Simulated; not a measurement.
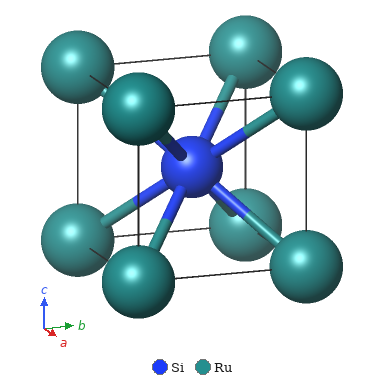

System: SiRu, space group Pm-3m (No. 221). The picture shows the conventional cell.

Structure:
```yaml
crystal:
  lattice:
    - [2.91300, 0.00000, 0.00000]
    - [0.00000, 2.91300, 0.00000]
    - [0.00000, 0.00000, 2.91300]
  atoms:
    - { symbol: Si, position: [0.50000, 0.50000, 0.50000] }
    - { symbol: Ru, position: [0.00000, 0.00000, 0.00000] }
```

Input of one of the runs behind the figure:
```
crystal:
  lattice:
    - [2.8963197418, 0.0, 0.0]
    - [0.0, 2.8963197418, 0.0]
    - [0.0, 0.0, 2.8963197418]
  atoms:
    - { symbol: Si, position: [0.5, 0.5, 0.5] }
    - { symbol: Ru, position: [0.0, 0.0, 0.0] }
basis:
  ecutwfc: 500
kpoints:
  mp_grid: { grid: [14, 14, 14] }
hamiltonian:
  xc: r2scan
scf:
  occupations: { method: gaussian, width: 0.1 }
output:
  forces: true
  stress: true
  eigenvalues: true
relax:
  adjacent_minimum: "off"
  f_tol: 0.008
  max_steps: 50
  cell: { stress_tol: 0.08, p_target: 5.0 }
```

Calculation: volume, enthalpy and cell of a crystal along a series of hydrostatic pressures at zero temperature, keeping its symmetry; changes are against the given cell; the k mesh follows the cell and the gap; plane waves with PAW datasets, Γ-centred k mesh. Level: r2SCAN, no spin polarisation.

- wave cutoff: 500 eV
- occupations: Gaussian
- k mesh at zero pressure: 14×14×14
- smearing width at zero pressure: 0.1 eV

The change of b equals the change of a; the change of c equals the change of a.

Describe the result: the volume change and change of a against applied pressure. The applied pressure takes the values −2, 0, 2, 5, 10, 20, 40 GPa.

The volume change falls from 0.73 % at applied pressure −2 GPa to −10.43 % at 40 GPa. The change of a falls from 0.24 % at applied pressure −2 GPa to −3.60 % at 40 GPa. The solid is metallic at every point.

```tsv
applied pressure (GPa)	volume change (%)	change of a (%)
-2	0.73	0.24
0	0.00	0.00
2	-0.69	-0.23
5	-1.71	-0.57
10	-3.22	-1.09
20	-5.96	-2.03
40	-10.43	-3.60
```

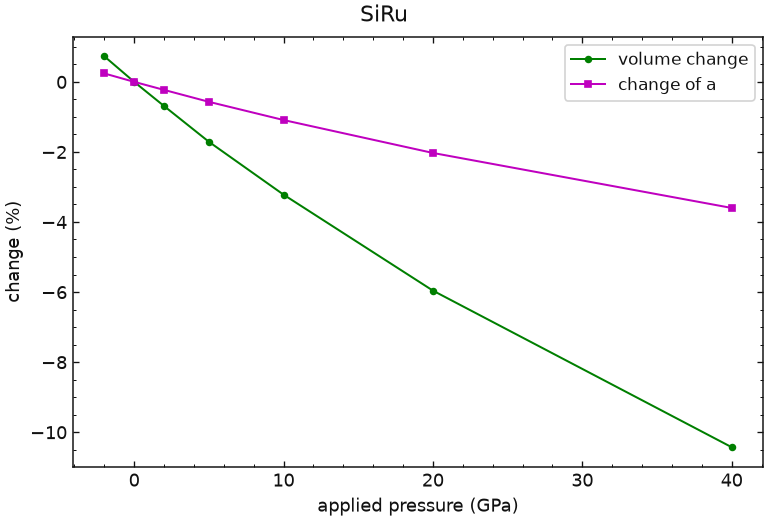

Run times: 7 timed runs behind this (inputs of 2 atoms) took 14 to 43 s of wall time each (median 38 s), on one thread of Intel Xeon Platinum 8488C (Sapphire Rapids), where recorded. For example: r2SCAN cell relaxation, 14 s. Some hosts were shared, so the times are rough. The program was a development build.
